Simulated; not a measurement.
The structure in question:

```yaml
crystal:
  lattice:
    - [11.81114, 0.00000, 0.00000]
    - [0.00000, 4.08860, 0.00000]
    - [-1.50195, 0.00000, 3.95220]
  atoms:
    - { symbol: In, position: [0.61792, 0.50000, 0.22520] }
    - { symbol: In, position: [0.88208, 0.00000, 0.77480] }
    - { symbol: Se, position: [0.85235, 0.50000, 0.32746] }
    - { symbol: Se, position: [0.64765, 0.00000, 0.67254] }
    - { symbol: In, position: [0.11792, 0.00000, 0.22520] }
    - { symbol: In, position: [0.38208, 0.50000, 0.77480] }
    - { symbol: Se, position: [0.35235, 0.00000, 0.32746] }
    - { symbol: Se, position: [0.14765, 0.50000, 0.67254] }
```

> What would you see if this were drawn?

The material is InSe. It is base-centred monoclinic, space group C2/m (No. 12). One cell contains 4 In, 4 Se, 8 atoms in all. Each In atom has five Se and one In (2.65 to 3.22 Å to Se, 2.76 Å to In) around it. Around each Se lie five In in a distorted square pyramidal arrangement at 2.65 to 3.22 Å. The bonds build a three-dimensional framework.

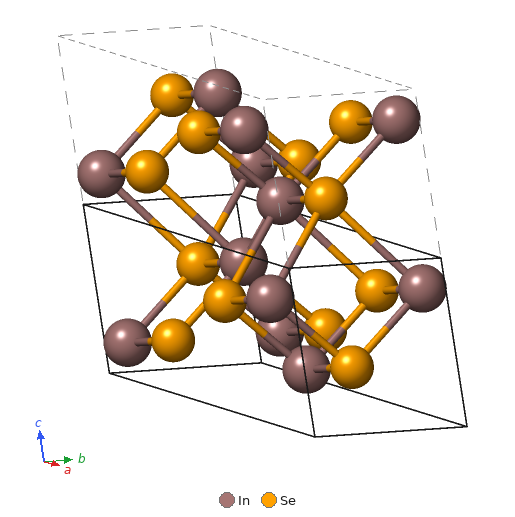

This ball-and-stick model is shown slightly off an axis. One conventional unit cell is drawn solid; the view covers 1×1×2 cells.

Starting structure: a structure as deposited in the Crystallography Open Database. What is shown is the relaxed result from DFT PBEsol+D3(BJ), scalar-relativistic, plane waves, PAW.

Run time: a run of the PBEsol+D3(BJ) cell relaxation behind this (4 atoms in its input) needed 5.4 min of wall time on one thread of AMD EPYC 7R43 (Zen 3), with a peak memory of 0.95 GiB. Launch command: `dft run input.yaml --threads 1 --pin off --max-ram 2560MiB --backend cpu --events-out ev --progress --plain --runs-dir out`. The host was shared, and the program was a development build.
